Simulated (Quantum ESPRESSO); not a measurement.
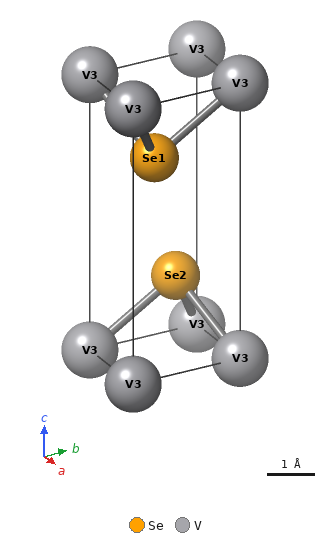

Fig. 1: The structure (ball-and-stick view of the cell of the calculation, seen slightly off an axis; atoms are numbered from 1 in the order of the input).

**VSe$_{2}$: band-structure run (part 1 of 2)**

The run: band-structure run of VSe$_{2}$ (P-3m1, 3 atoms in the cell). Method and program: Kohn-Sham DFT of a periodic cell, PBEsol, PseudoDojo 0.4.1 SR PBEsol standard, spin-polarised (Quantum ESPRESSO 7.5).

The structure derives from an entry of the Crystallography Open Database.

### Output
```
This program is part of the open-source Quantum ESPRESSO suite
     for quantum simulation of materials; please cite
         "P. Giannozzi et al., J. Phys.:Condens. Matter 21 395502 (2009);
         "P. Giannozzi et al., J. Phys.:Condens. Matter 29 465901 (2017);
         "P. Giannozzi et al., J. Chem. Phys. 152 154105 (2020);
          URL
     in publications or presentations arising from this work. More details at

     Message from routine setup:
     using ibrav=0 with symmetry is DISCOURAGED, use correct ibrav instead

     G-vector sticks info
     --------------------
     sticks:   dense  smooth     PW     G-vecs:    dense   smooth      PW
     Sum         955     955    271                43539    43539    6727

     Using Slab Decomposition

     bravais-lattice index     =            0
     lattice parameter (alat)  =       6.3400  a.u.
     unit-cell volume          =     403.5116 (a.u.)^3
     number of atoms/cell      =            3
     number of atomic types    =            2
     number of electrons       =        45.00
     number of Kohn-Sham states=           34
     kinetic-energy cutoff     =      86.0000  Ry
     charge density cutoff     =     344.0000  Ry
     scf convergence threshold =      6.0E-10
     mixing beta               =       0.3000
     number of iterations used =            8  plain     mixing
     Exchange-correlation= PBESOL
                           (   1   4  10   8   0   0   0)

     celldm(1)=   6.340031  celldm(2)=   0.000000  celldm(3)=   0.000000
     celldm(4)=   0.000000  celldm(5)=   0.000000  celldm(6)=   0.000000

     crystal axes: (cart. coord. in units of alat)
               a(1) = (   1.000000   0.000000   0.000000 )
               a(2) = (  -0.500000   0.866025   0.000000 )
               a(3) = (   0.000000   0.000000   1.828316 )

     reciprocal axes: (cart. coord. in units 2 pi/alat)
               b(1) = (  1.000000  0.577350 -0.000000 )
               b(2) = (  0.000000  1.154701  0.000000 )
               b(3) = (  0.000000 -0.000000  0.546951 )

     PseudoPot. # 1 for Se read from file:
     Se.upf
     Pseudo is Norm-conserving + core correction, Zval = 16.0
     Generated using ONCVPSP code by D. R. Hamann
     Using radial grid of 1198 points,  6 beta functions with:
                l(1) =   0
                l(2) =   0
                l(3) =   1
                l(4) =   1
                l(5) =   2
                l(6) =   2

     PseudoPot. # 2 for V  read from file:
     V.upf
     Pseudo is Norm-conserving + core correction, Zval = 13.0
     Generated using ONCVPSP code by D. R. Hamann
     Using radial grid of 1536 points,  6 beta functions with:
                l(1) =   0
                l(2) =   0
                l(3) =   1
                l(4) =   1
                l(5) =   2
                l(6) =   2

     atomic species   valence    mass     pseudopotential
     Se               16.00    78.97100     Se( 1.00)
     V                13.00    50.94150     V ( 1.00)

     Starting magnetic structure
     atomic species   magnetization
     Se              0.000
     V               0.154

     12 Sym. Ops., with inversion, found

   Cartesian axes

     site n.     atom                  positions (alat units)
         1        Se     tau(   1) = (   0.5000000   0.2886751   1.3712370  )
         2        Se     tau(   2) = (  -0.0000000   0.5773503   0.4570790  )
         3        V      tau(   3) = (   0.0000000   0.0000000   0.0000000  )

     number of k points=    50  Fermi-Dirac smearing, width (Ry)=  0.0037
                       cart. coord. in units 2pi/alat
        k(    1) = (   0.0000000   0.0000000   0.0000000), wk =   0.0024691
        k(    2) = (   0.0000000   0.0000000   0.1093903), wk =   0.0049383
        k(    3) = (   0.0000000   0.0000000   0.2187806), wk =   0.0049383
        k(    4) = (   0.0000000   0.1283001   0.0000000), wk =   0.0148148
        k(    5) = (   0.0000000   0.1283001   0.1093903), wk =   0.0148148
        k(    6) = (   0.0000000   0.1283001   0.2187806), wk =   0.0148148
        k(    7) = (   0.0000000   0.2566001   0.0000000), wk =   0.0148148
        k(    8) = (   0.0000000   0.2566001   0.1093903), wk =   0.0148148
        k(    9) = (   0.0000000   0.2566001   0.2187806), wk =   0.0148148
        k(   10) = (   0.0000000   0.3849002   0.0000000), wk =   0.0148148
        k(   11) = (   0.0000000   0.3849002   0.1093903), wk =   0.0148148
        k(   12) = (   0.0000000   0.3849002   0.2187806), wk =   0.0148148
        k(   13) = (   0.0000000   0.5132002   0.0000000), wk =   0.0148148
        k(   14) = (   0.0000000   0.5132002   0.1093903), wk =   0.0148148
        k(   15) = (   0.0000000   0.5132002   0.2187806), wk =   0.0148148
        k(   16) = (   0.1111111   0.1924501   0.0000000), wk =   0.0148148
        k(   17) = (   0.1111111   0.1924501   0.1093903), wk =   0.0296296
        k(   18) = (   0.1111111   0.1924501   0.2187806), wk =   0.0296296
        k(   19) = (   0.1111111   0.3207501   0.0000000), wk =   0.0296296
        k(   20) = (   0.1111111   0.3207501   0.1093903), wk =   0.0296296
        k(   21) = (   0.1111111   0.3207501   0.2187806), wk =   0.0296296
        k(   22) = (   0.1111111   0.4490502   0.0000000), wk =   0.0296296
        k(   23) = (   0.1111111   0.4490502   0.1093903), wk =   0.0296296
        k(   24) = (   0.1111111   0.4490502   0.2187806), wk =   0.0296296
        k(   25) = (   0.1111111   0.5773503   0.0000000), wk =   0.0148148
        k(   26) = (   0.1111111   0.5773503   0.1093903), wk =   0.0296296
        k(   27) = (   0.1111111   0.5773503   0.2187806), wk =   0.0296296
        k(   28) = (   0.2222222   0.3849002   0.0000000), wk =   0.0148148
        k(   29) = (   0.2222222   0.3849002   0.1093903), wk =   0.0296296
        k(   30) = (   0.2222222   0.3849002   0.2187806), wk =   0.0296296
        k(   31) = (   0.2222222   0.5132002   0.0000000), wk =   0.0296296
        k(   32) = (   0.2222222   0.5132002   0.1093903), wk =   0.0296296
        k(   33) = (   0.2222222   0.5132002   0.2187806), wk =   0.0296296
        k(   34) = (   0.3333333   0.5773503   0.0000000), wk =   0.0049383
        k(   35) = (   0.3333333   0.5773503   0.1093903), wk =   0.0098765
        k(   36) = (   0.3333333   0.5773503   0.2187806), wk =   0.0098765
        k(   37) = (   0.0000000   0.1283001  -0.1093903), wk =   0.0148148
        k(   38) = (   0.0000000   0.1283001  -0.2187806), wk =   0.0148148
        k(   39) = (   0.0000000   0.2566001  -0.1093903), wk =   0.0148148
        k(   40) = (   0.0000000   0.2566001  -0.2187806), wk =   0.0148148
        k(   41) = (   0.0000000   0.3849002  -0.1093903), wk =   0.0148148
        k(   42) = (   0.0000000   0.3849002  -0.2187806), wk =   0.0148148
        k(   43) = (   0.0000000   0.5132002  -0.1093903), wk =   0.0148148
        k(   44) = (   0.0000000   0.5132002  -0.2187806), wk =   0.0148148
        k(   45) = (  -0.1111111   0.3207501  -0.1093903), wk =   0.0296296
        k(   46) = (  -0.1111111   0.3207501  -0.2187806), wk =   0.0296296
        k(   47) = (  -0.1111111   0.4490502  -0.1093903), wk =   0.0296296
        k(   48) = (  -0.1111111   0.4490502  -0.2187806), wk =   0.0296296
        k(   49) = (  -0.2222222   0.5132002  -0.1093903), wk =   0.0296296
        k(   50) = (  -0.2222222   0.5132002  -0.2187806), wk =   0.0296296

     Dense  grid:    43539 G-vectors     FFT dimensions: (  40,  40,  72)

     Generating pointlists ...
     new r_m :   0.3038 (alat units)  1.9258 (a.u.) for type    1
     new r_m :   0.3038 (alat units)  1.9258 (a.u.) for type    2

     Initial potential from superposition of free atoms

     starting charge      44.9989, renormalised to      45.0000
     Starting wfcs are   28 randomized atomic wfcs +    6 random wfcs

     Self-consistent Calculation

     iteration #  1     ecut=    86.00 Ry     beta= 0.30
     Davidson diagonalization with overlap
     ethr =  1.00E-02,  avg # of iterations =  6.0

     Threshold (ethr) on eigenvalues was too large:
     Diagonalizing with lowered threshold

     Davidson diagonalization with overlap
     ethr =  2.92E-04,  avg # of iterations =  2.4

     total energy              =    -632.00961588 Ry
     estimated scf accuracy    <       0.13423494 Ry

     total magnetization       =     1.02 Bohr mag/cell
     absolute magnetization    =     1.53 Bohr mag/cell

     iteration #  2     ecut=    86.00 Ry     beta= 0.30
     Davidson diagonalization with overlap
     ethr =  2.98E-04,  avg # of iterations =  2.5

     total energy              =    -632.01566864 Ry
     estimated scf accuracy    <       0.18457126 Ry

     total magnetization       =     0.87 Bohr mag/cell
     absolute magnetization    =     1.28 Bohr mag/cell

     iteration #  3     ecut=    86.00 Ry     beta= 0.30
     Davidson diagonalization with overlap
     ethr =  2.98E-04,  avg # of iterations =  1.1

     total energy              =    -632.03654192 Ry
     estimated scf accuracy    <       0.02184616 Ry

     total magnetization       =     0.93 Bohr mag/cell
     absolute magnetization    =     1.43 Bohr mag/cell

     iteration #  4     ecut=    86.00 Ry     beta= 0.30
     Davidson diagonalization with overlap
     ethr =  4.85E-05,  avg # of iterations =  2.5

     total energy              =    -632.04034713 Ry
     estimated scf accuracy    <       0.00477846 Ry

     total magnetization       =     0.86 Bohr mag/cell
     absolute magnetization    =     1.32 Bohr mag/cell

     iteration #  5     ecut=    86.00 Ry     beta= 0.30
     Davidson diagonalization with overlap
     ethr =  1.06E-05,  avg # of iterations =  3.2

     total energy              =    -632.04128985 Ry
     estimated scf accuracy    <       0.00054361 Ry

     total magnetization       =     0.81 Bohr mag/cell
     absolute magnetization    =     1.20 Bohr mag/cell

     iteration #  6     ecut=    86.00 Ry     beta= 0.30
     Davidson diagonalization with overlap
     ethr =  1.21E-06,  avg # of iterations =  4.5

     total energy              =    -632.04157269 Ry
     estimated scf accuracy    <       0.00028552 Ry

     total magnetization       =     0.77 Bohr mag/cell
     absolute magnetization    =     1.11 Bohr mag/cell

     iteration #  7     ecut=    86.00 Ry     beta= 0.30
     Davidson diagonalization with overlap
     ethr =  6.34E-07,  avg # of iterations =  1.5

     total energy              =    -632.04164828 Ry
     estimated scf accuracy    <       0.00009966 Ry

     total magnetization       =     0.75 Bohr mag/cell
     absolute magnetization    =     1.06 Bohr mag/cell

     iteration #  8     ecut=    86.00 Ry     beta= 0.30
     Davidson diagonalization with overlap
     ethr =  2.21E-07,  avg # of iterations =  2.0

     total energy              =    -632.04178785 Ry
     estimated scf accuracy    <       0.00001611 Ry

     total magnetization       =     0.72 Bohr mag/cell
     absolute magnetization    =     0.97 Bohr mag/cell

     iteration #  9     ecut=    86.00 Ry     beta= 0.30
     Davidson diagonalization with overlap
     ethr =  3.58E-08,  avg # of iterations =  2.1

     total energy              =    -632.04177989 Ry
     estimated scf accuracy    <       0.00005338 Ry

     total magnetization       =     0.72 Bohr mag/cell
     absolute magnetization    =     0.98 Bohr mag/cell

     iteration # 10     ecut=    86.00 Ry     beta= 0.30
     Davidson diagonalization with overlap
     ethr =  3.58E-08,  avg # of iterations =  2.0

     total energy              =    -632.04181635 Ry
     estimated scf accuracy    <       0.00000037 Ry

     total magnetization       =     0.70 Bohr mag/cell
     absolute magnetization    =     0.93 Bohr mag/cell

     iteration # 11     ecut=    86.00 Ry     beta= 0.30
     Davidson diagonalization with overlap
     ethr =  8.20E-10,  avg # of iterations =  3.6

     total energy              =    -632.04181791 Ry
     estimated scf accuracy    <       0.00000063 Ry

     total magnetization       =     0.69 Bohr mag/cell
     absolute magnetization    =     0.92 Bohr mag/cell

     iteration # 12     ecut=    86.00 Ry     beta= 0.30
     Davidson diagonalization with overlap
     ethr =  8.20E-10,  avg # of iterations =  2.0

     total energy              =    -632.04181824 Ry
     estimated scf accuracy    <       0.00000002 Ry

     total magnetization       =     0.69 Bohr mag/cell
     absolute magnetization    =     0.92 Bohr mag/cell

     iteration # 13     ecut=    86.00 Ry     beta= 0.30
     Davidson diagonalization with overlap
     ethr =  4.08E-11,  avg # of iterations =  2.0

     total energy              =    -632.04181831 Ry
     estimated scf accuracy    <          2.8E-09 Ry

     total magnetization       =     0.69 Bohr mag/cell
     absolute magnetization    =     0.92 Bohr mag/cell

     iteration # 14     ecut=    86.00 Ry     beta= 0.30
     Davidson diagonalization with overlap
     ethr =  6.28E-12,  avg # of iterations =  2.0

     Magnetic moment per site  (integrated on atomic sphere of radius R)
     atom   1 (R=0.304)  charge= 13.6407  magn= -0.0382
     atom   2 (R=0.304)  charge= 13.6407  magn= -0.0382
     atom   3 (R=0.304)  charge= 10.9295  magn=  0.6736

     End of self-consistent calculation

     Number of k-points >= 100: set verbosity='high' to print the bands.

     the Fermi energy is    11.2068 ev

!    total energy              =    -632.04181831 Ry
     estimated scf accuracy    <          4.1E-10 Ry
     smearing contrib. (-TS)   =      -0.00076715 Ry
     internal energy E=F+TS    =    -632.04105116 Ry

     The total energy is F=E-TS. E is the sum of the following terms:
     one-electron contribution =    -342.60363371 Ry
     hartree contribution      =     183.57537591 Ry
     xc contribution           =    -118.59904653 Ry
     ewald contribution        =    -354.41374683 Ry

     total magnetization       =     0.69 Bohr mag/cell
     absolute magnetization    =     0.92 Bohr mag/cell

     convergence has been achieved in  14 iterations

     Forces acting on atoms (cartesian axes, Ry/au):

     atom    1 type  1   force =     0.00000000   -0.00000000   -0.00534080
     atom    2 type  1   force =     0.00000000    0.00000000    0.00534080
     atom    3 type  2   force =     0.00000000    0.00000000    0.00000000

     Total force =     0.007553     Total SCF correction =     0.000078

     Computing stress (Cartesian axis) and pressure

          total   stress  (Ry/bohr**3)                   (kbar)     P=      -14.26
  -0.00016366  -0.00000000   0.00000000          -24.07       -0.00        0.00
  -0.00000000  -0.00016366   0.00000000           -0.00      -24.07        0.00
   0.00000000   0.00000000   0.00003657            0.00        0.00        5.38

=------------------------------------------------------------------------------=
   JOB DONE.
=------------------------------------------------------------------------------=
```

Time and hardware: the PBEsol band structure behind this (3 atoms in its input) needed 11 min (wall time) on one thread of Arm Neoverse V1. The host was shared, so the time is rough.
